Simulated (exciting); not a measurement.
## Energy of Mg along an even scaling of the cell

System: Mg (1 atom in the cell).
Method: Kohn-Sham DFT of a periodic cell, PBEsol, all-electron LAPW+lo, shipped species files, no spin polarisation (exciting sodium).

The 7 runs differ only in the geometry, by an even scaling of the cell at fixed fractional positions. The structure derives from a Materials Project entry.

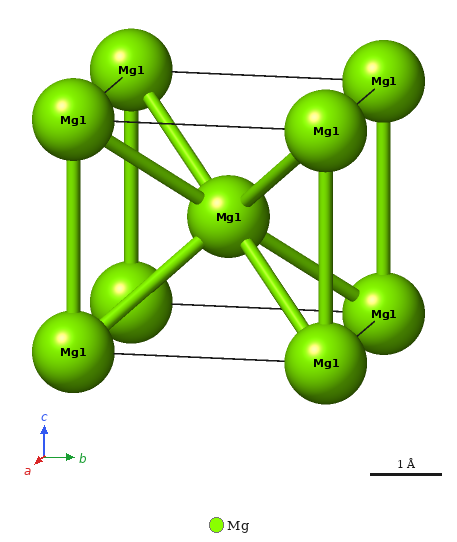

Figure 1. The structure of run 4 (ball-and-stick view of the cell 2 times as large as that of the calculation, set on its symmetry axes, seen slightly off an axis; atoms are numbered from 1 in the order of the input). An atom can appear more than once, as a periodic image.

## Input of run 4
```
<input>
  <title>Mg</title>
  <structure speciespath="./" tshift="false">
    <crystal scale="1">
      <basevect>-3.469521347805 3.469521347805 3.173613650396</basevect>
      <basevect>3.469521347805 -3.469521347805 3.173613650396</basevect>
      <basevect>3.469521347805 3.469521347805 -3.173613650396</basevect>
    </crystal>
    <species speciesfile="Mg.xml" rmt="2">
      <atom coord="0.000000000000 0.000000000000 0.000000000000"/>
    </species>
  </structure>
  <groundstate do="fromscratch" ngridk="11 11 11" rgkmax="7.5" gmaxvr="14" lmaxapw="10" lmaxmat="10" lmaxvr="8" xctype="GGA_PBE_SOL" stype="Fermi Dirac" swidth="0.00183747" nempty="8" ValenceRelativity="iora*" epsengy="1e-05" epspot="1e-05" maxscl="60" tforce="true" outputlevel="normal"/>
</input>
```

Command:
```bash
OMP_NUM_THREADS=1 exciting_smp
```

Lattice vectors (Å) and fractional positions of run 4:
```
  -1.835992    1.835992    1.679404
   1.835992   -1.835992    1.679404
   1.835992    1.835992   -1.679404
Mg  0.000000  0.000000  0.000000
```

Run 6 has the same physical settings and fractional positions; its lattice vectors (Å) are:
```
  -1.860152    1.860152    1.701504
   1.860152   -1.860152    1.701504
   1.860152    1.860152   -1.701504
```

## Results, with one run withheld

| run | volume per atom (Å³) | free energy per atom, from the lowest run given (meV) |
| --- | --- | --- |
| 1 | 21.286 | 8.80 |
| 2 | 21.738 | 3.52 |
| 3 | 22.191 | 0.61 |
| 4 | 22.644 | 0.00 |
| 5 | 23.097 | 1.18 |
| 6 | 23.550 | ? |
| 7 | 24.003 | 9.40 |

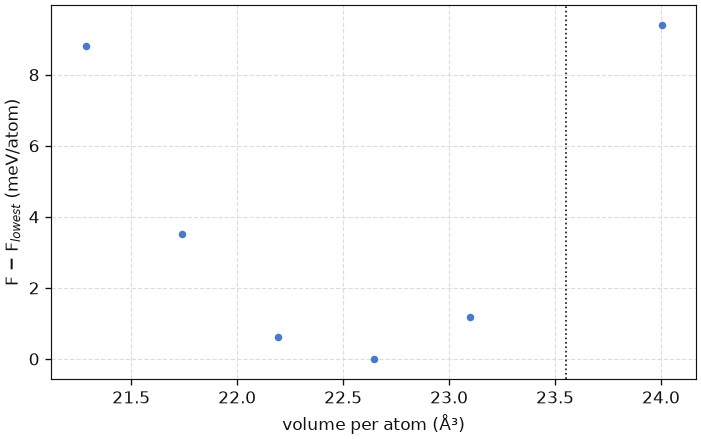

Figure 2. Free energy per atom of the runs given; the dotted line marks run 6.

Fit the runs given and predict run 6.

A cubic polynomial in V^(−2/3) (the Birch–Murnaghan form), fitted to the 6 runs given, misses them by at most 0.08 meV per atom. With x = V^(−2/3) − 0.12561 Å⁻², it reads F = −0.04776 + 295.56 x + 3.6406e+05 x² − 1.8804e+06 x³ (meV per atom). At run 6 it gives 4.44 meV per atom, and the run itself gives 4.43. The fit has its minimum at 22.572 Å³ per atom, where V d²F/dV² gives 36.2 GPa. Cell shape and fractional positions are held, so this is the stiffness under even scaling; the relaxed bulk modulus wasn't computed.

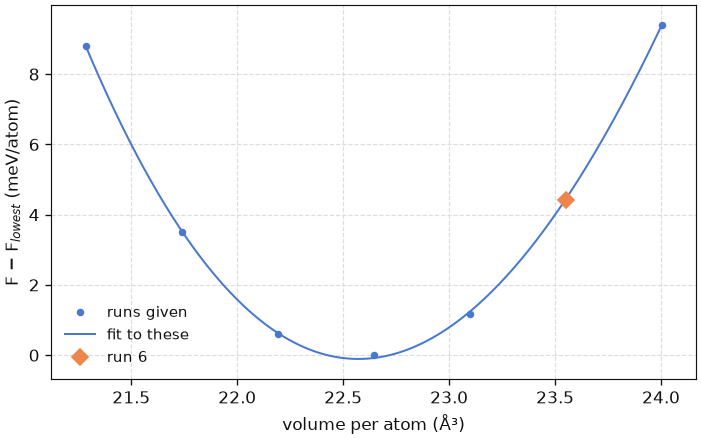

Figure 3. The fit and the withheld run.

## Some lines of the output (run 6)
```
[...]
 DOS at Fermi energy (states/Ha/cell)       :        11.21959507
 Absolute change in total energy   (target) :  0.116442E-04  ( 0.100000E-04)
 Total energy                               :      -199.90145958
 Fermi energy                               :         0.12396309
 DOS at Fermi energy (states/Ha/cell)       :        11.21959314
 Absolute change in total energy   (target) :  0.113561E-04  ( 0.100000E-04)
 Total energy                               :      -199.90145375
 DOS at Fermi energy (states/Ha/cell)       :        11.21959371
 Absolute change in total energy   (target) :  0.582615E-05  ( 0.100000E-04)
 Total energy                               :      -199.90145556
 DOS at Fermi energy (states/Ha/cell)       :        11.21959253
 Absolute change in total energy   (target) :  0.180112E-05  ( 0.100000E-04)
 Total energy                               :      -199.90145519
 DOS at Fermi energy (states/Ha/cell)       :        11.21959370
```

Wall times: PBEsol single point, 66 s; PBEsol equation of state (6 runs), 62 s to 1.9 min each. They ran on one thread of AMD EPYC 7571. Each time covers all that its run computed. The hosts were shared, so the times are rough.
